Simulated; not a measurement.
**Energy of W along a shift of atoms along one path**

System: W (2 atoms in the cell).
Method: DFT PBE, scalar-relativistic, plane waves, PAW, no spin polarisation.

The 7 runs differ only in the geometry, by a shift of atoms along one path in a fixed cell. The shift s is measured from run 4: W1 moves along the Cartesian direction (0.00, 0.00, −1.00), and W2 with it in fixed proportion. The structure derives from an entry of the Crystallography Open Database.

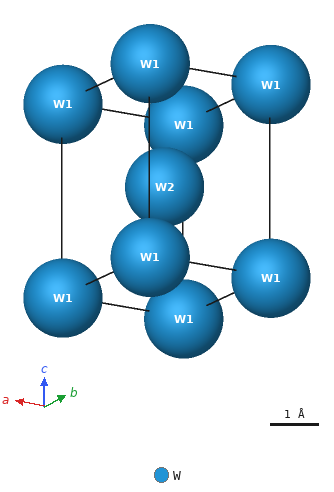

Figure 1. The structure of run 4 (spheres-only view of the cell of the calculation, seen at an oblique angle; atoms are numbered from 1 in the order of the input). An atom can appear more than once, as a periodic image.

### Input of run 4
```yaml
crystal:
  lattice:
    - [-1.5917793224, 1.5917793224, 1.5917793224]
    - [1.5917793224, -1.5917793224, 1.5917793224]
    - [3.1835586449, 3.1835586449, 0.0]
  atoms:
    - { symbol: W, position: [-0.035337813, -0.035337813, 0.0] }
    - { symbol: W, position: [0.535337813, 0.535337813, 0.5] }
basis:
  ecutwfc: 420
kpoints:
  mp_grid: { grid: [22, 22, 14] }
hamiltonian:
  xc: pbe
scf:
  occupations: { method: gaussian, width: 0.15 }
output:
  forces: true
  stress: true
  eigenvalues: true
```

Command:
```bash
dft run input.yaml --threads 2 --pin off --max-ram 5120MiB --backend cpu --events-out ev --progress --plain --runs-dir out
```

Lattice vectors (Å) and fractional positions of run 4:
```
  -1.591779    1.591779    1.591779
   1.591779   -1.591779    1.591779
   3.183559    3.183559    0.000000
W  -0.035338 -0.035338  0.000000
W   0.535338  0.535338  0.500000
```

Run 5 differs from it as follows:
```diff
-    - { symbol: W, position: [-0.035337813, -0.035337813, 0.0] }
-    - { symbol: W, position: [0.535337813, 0.535337813, 0.5] }
+    - { symbol: W, position: [-0.058896355, -0.058896355, 0.0] }
+    - { symbol: W, position: [0.558896355, 0.558896355, 0.5] }
```

### Results, with one run withheld

```csv
run,shift s of W1 (Å),"free energy per atom, from the lowest run given (meV)",pressure (GPa),force along the path (eV/Å)
1,−0.4125,561.20,15.77,6.925
2,−0.2625,110.41,4.89,4.114
3,−0.0375,0.00,1.33,−1.832
4,0.0000,44.41,2.84,−2.914
5,0.0750,?,?,?
6,0.1125,308.41,10.23,−6.295
7,0.1500,432.11,13.08,−6.822
```

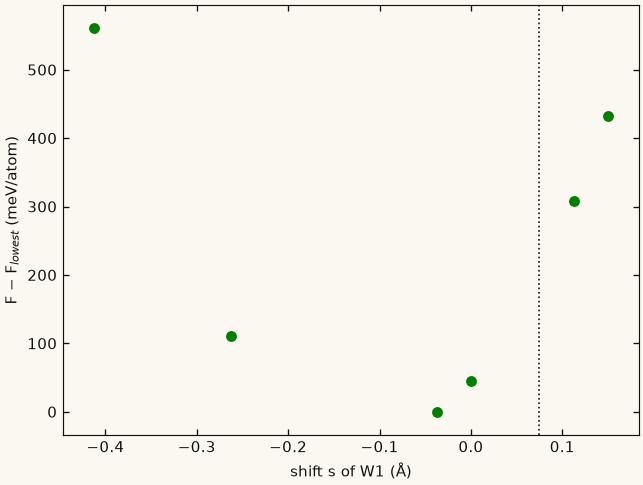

Figure 2. Free energy per atom of the runs given; the dotted line marks run 5.

Estimate the energy of run 5 from the others.

A cubic polynomial in the coordinate, fitted to the 6 runs given, misses them by at most 2.15 meV per atom. With x = s + 0.0750, it reads F = −30.485 + 515.48 x + 6805.3 x² + 247.48 x³ (meV per atom). At run 5 it gives 200.79 meV per atom, and the run itself gives 198.53. The slope of the fit gives a force −dF/ds of −5.148 eV/Å along the path (summed over the atoms that move), and the printed forces give −5.320 eV/Å. The fit has its minimum at s = −0.1130 Å.

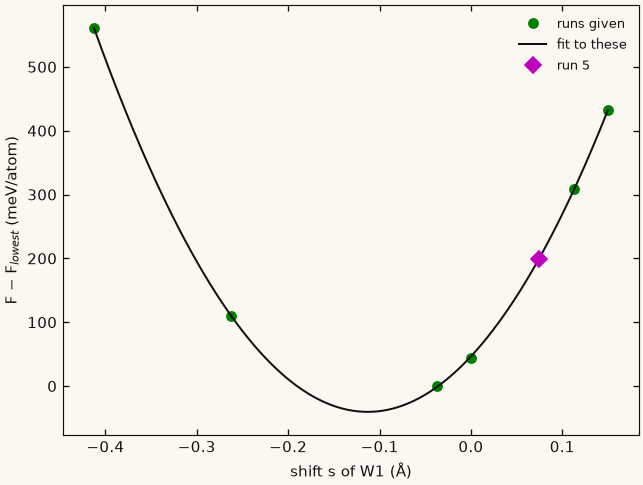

Figure 3. The fit and the withheld run.

### Output, shortened to warnings, some set-up lines, iterations and results (run 5)
```
Basis set: ecut = 420 eV, 633 PW (Γ), exchange–correlation on 40×40×64 points (8 copies of the dense FFT grid, shifted against one another)
Symmetry: 8 space group operations
k-points: 1064 of 6776
Initial density: superposition of atomic densities (neutral atoms: chi_scale 0, normalization atom), corrected by the library's trained network
[...]
SCF iter   1: F=—  HF=-20769.187213 eV  |F-HF|=—  |Δ(HF+E_count)|=         —  Δρ=2.98e-3  dr2=1.23e-3  ethr=1.77e-3  ⟨swp⟩=5.0  Hψ=78297  notcnv=0
SCF iter   2: F=—  HF=-20769.188009 eV  |F-HF|=—  |Δ(HF+E_count)|=   7.96e-4  Δρ=1.75e-3  dr2=4.44e-4  ethr=4.40e-6  ⟨swp⟩=2.7  Hψ=42569  notcnv=0
SCF iter   3: F=—  HF=-20769.188047 eV  |F-HF|=—  |Δ(HF+E_count)|=   3.81e-5  Δρ=2.78e-4  dr2=2.08e-5  ethr=1.58e-6  ⟨swp⟩=2.2  Hψ=31347  notcnv=0
SCF iter   4: F=—  HF=-20769.188026 eV  |F-HF|=—  |Δ(HF+E_count)|=   2.18e-5  Δρ=9.29e-5  dr2=1.08e-6  ethr=7.43e-8  ⟨swp⟩=2.6  Hψ=31515  notcnv=0
SCF iter   5: F=-20769.188026 eV  HF=-20769.188026 eV  |F-HF|=5.80e-8  |Δ(HF+E_count)|=   5.61e-8  Δρ=2.05e-5  dr2=7.86e-8  ethr=3.84e-9  ⟨swp⟩=2.0  Hψ=33729  notcnv=0
SCF iter   6: F=-20769.188026 eV  HF=-20769.188026 eV  |F-HF|=3.40e-9  |Δ(HF+E_count)|=   3.19e-8  Δρ=4.97e-6  dr2=4.88e-9  ethr=2.81e-10  ⟨swp⟩=2.1  Hψ=69533  notcnv=0
SCF 1 converged in 6 iterations: F = -20769.188026 eV  dr2 = 4.88e-9
SCF converged after 6 iterations
Free energy (F): -20769.188026 eV
Harris-Foulkes:  -20769.188026 eV  (|F-HF|=3.40e-9)
Internal energy: -20769.177643 eV  (E = F + TS)
E sigma→0 (E₀):  -20769.182834 eV
Entropy (-TS):   -0.010382 eV (-5.191 meV/atom)
Fermi energy:    22.030917 eV
--- Per-component energies (eV) ---
  E_band       = -173.833950
  E_kinetic    = 901.164911
  E_local      = -1242.165728  (includes V_loc(G=0)·N_el)
  E_nonlocal   = 1.734037
  E_hartree    = 446.715702
  E_xc         = -534.023144
  E_vxc        = -477.782083  (∫ρ·V_xc dr)
  E_paw        = -17125.239748  (= ΣΔE_a)
  E_vpaw       = -250.215043  (= ΣTr[D̂ρ^β])
  E_aug_tail   = -0.000122  (compensation charges beyond the density's cutoff)
  E_ewald      = -3217.363550
  E_smearing   = -0.010382  (= −TS)
  E_closure    = 0.000000  (closes the sum)
  Σ components = -20769.188026   (vs F -20769.188026, Δ=0.00e0)
--- Forces (eV/Å), atoms counted from 1 ---
  atom   1  W      0.00000000     0.00000000     2.66017319
  atom   2  W     -0.00000000     0.00000000    -2.66017319
  max |Σ_I F_I| component: 1.84e-18 eV/Å
--- Stress (GPa, compression-positive) ---
        7.471950       7.859315      -0.000000
        7.859315       7.471950      -0.000000
       -0.000000      -0.000000       7.314508
  P = ⅓ Tr σ = 7.4195 GPa (74.195 kbar)
```

Notes: Spin–orbit coupling is left out, which matters for W.

Cost: 7 timed runs behind this (PBE single point; inputs of 2 atoms) took 9.7 to 10 s of wall time each (median 9.9 s), on 2 threads of AMD EPYC 7R43 (Zen 3). The hosts were shared with other jobs. The program was a development build.
